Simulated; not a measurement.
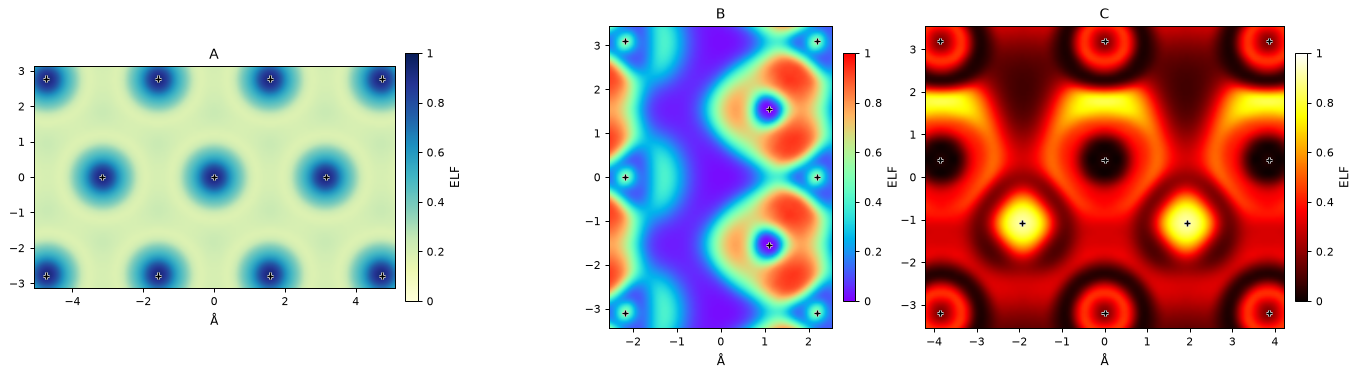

The electron localisation function of 3 systems, each on a plane through atoms (crosses mark nuclei in the plane).

Theory: DFT PBE, scalar-relativistic, plane waves, PAW.

System 1: Cd, the (011̄) plane of the conventional cell. Space group I4/mmm; a cell that goes back to a database of computed crystals (as listed there, or changed since), not necessarily the ambient phase.

```xyz
2
Lattice="3.1645 0.0000 0.0000 0.0000 3.1645 0.0000 0.0000 0.0000 4.5732" Properties=species:S:1:pos:R:3 pbc="T T T"
Cd    0.0000    0.0000    0.0000
Cd    1.5822    1.5822    2.2866
```

System 2: SiC, the (110) plane of the conventional cell. Space group F-43m; a cell that goes back to a database of computed crystals (as listed there, or changed since), not necessarily the ambient phase.

System 3: MgMnGe, the (010) plane of the conventional cell. Space group P4/nmm; computed without spin polarisation.

```yaml
crystal:
  lattice:
    - [3.86149, 0.00000, 0.00000]
    - [0.00000, 3.86149, 0.00000]
    - [0.00000, 0.00000, 6.39861]
  atoms:
    - { symbol: Mg, position: [0.50000, 0.00000, 0.16971] }
    - { symbol: Mg, position: [0.00000, 0.50000, 0.83029] }
    - { symbol: Mn, position: [0.00000, 0.00000, 0.50000] }
    - { symbol: Mn, position: [0.50000, 0.50000, 0.50000] }
    - { symbol: Ge, position: [0.50000, 0.00000, 0.73290] }
    - { symbol: Ge, position: [0.00000, 0.50000, 0.26710] }
```

**Match each panel to its system.**

Panel A is system 1, Cd: the plane holds Cd. Cd–Cd (3.16 Å): the ELF is about 0.20 at the midpoint; no shared electron pair shows on this line. Panel B is system 2, SiC: the plane holds Si and C. Si–C (1.90 Å): the ELF peaks at about 0.95 between the atoms; a shared electron pair. Panel C is system 3, MgMnGe: the plane holds Mg, Mn and Ge. Mn–Ge (2.44 Å): the ELF is about 0.40 at the midpoint.

Time and hardware: 3 timed runs behind this (PBE cell relaxation) took 3.3 s to 2.4 min of wall time each, on 1 to 4 threads of Arm Neoverse V1 or Arm Neoverse V2. Launch command of the longest: `dft run input.yaml --threads 1 --pin off --max-ram 2560MiB --backend cpu --events-out ev --progress --plain --runs-dir out`. The hosts were shared, and the program was a development build.
